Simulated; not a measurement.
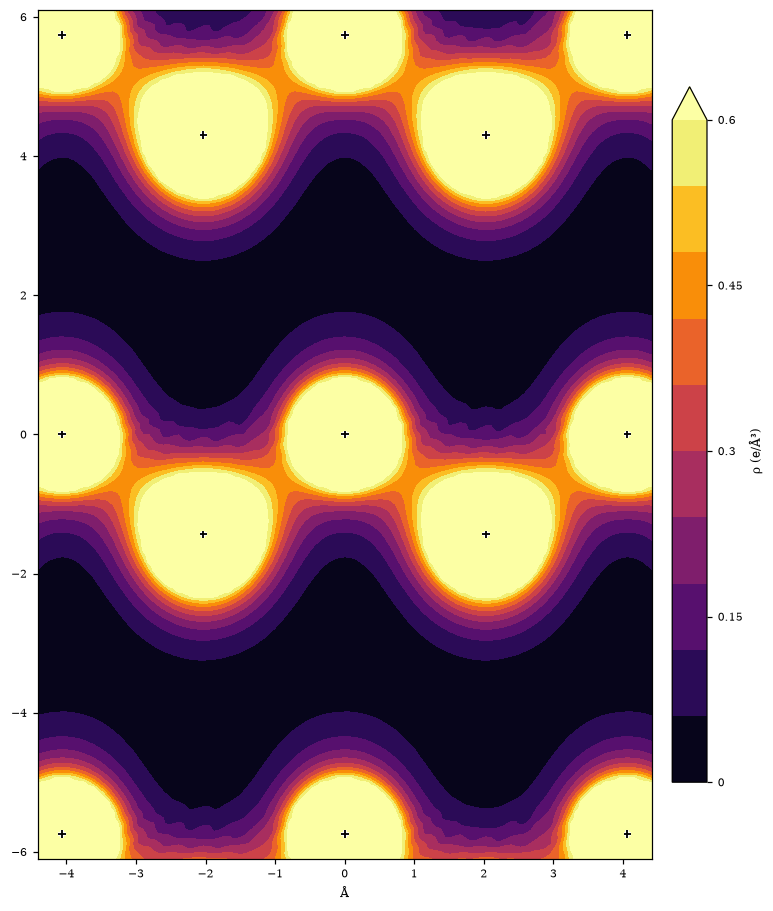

The valence pseudo-density on a plane through atoms (crosses mark nuclei in the plane).

Computed with DFT PBE, scalar-relativistic, plane waves, PAW.

Candidates:
A. YNi₂B₂C, a = 3.54 Å, b = 3.54 Å, c = 10.43 Å, α = 90.00°, β = 90.00°, γ = 90.00°. Space group I4/mmm; a cell that goes back to a database of computed crystals (as listed there, or changed since), not necessarily the ambient phase; computed without spin polarisation.
B. CdGa₂Se₄, a = 5.87 Å, b = 5.87 Å, c = 10.98 Å, α = 90.00°, β = 90.00°, γ = 90.00°. Space group I-4.
C. GaAs, a = 8.13 Å, b = 8.13 Å, c = 8.13 Å, α = 60.00°, β = 60.00°, γ = 60.00°. Space group F-43m.

Question: Which system is this?

Answer: Candidate C: GaAs on the (011̄) plane of the calculation cell, which holds Ga and As. Ga–As (2.49 Å): ρ is about 0.47 e/Å³ halfway.

Time and hardware: 3 timed runs behind this (inputs of 6 to 16 atoms) took 7.9 s to 1.8 min of wall time each, on 2 to 4 threads of various Arm Neoverse and Intel Xeon processors. The hosts were shared with other jobs. The program was a development build.
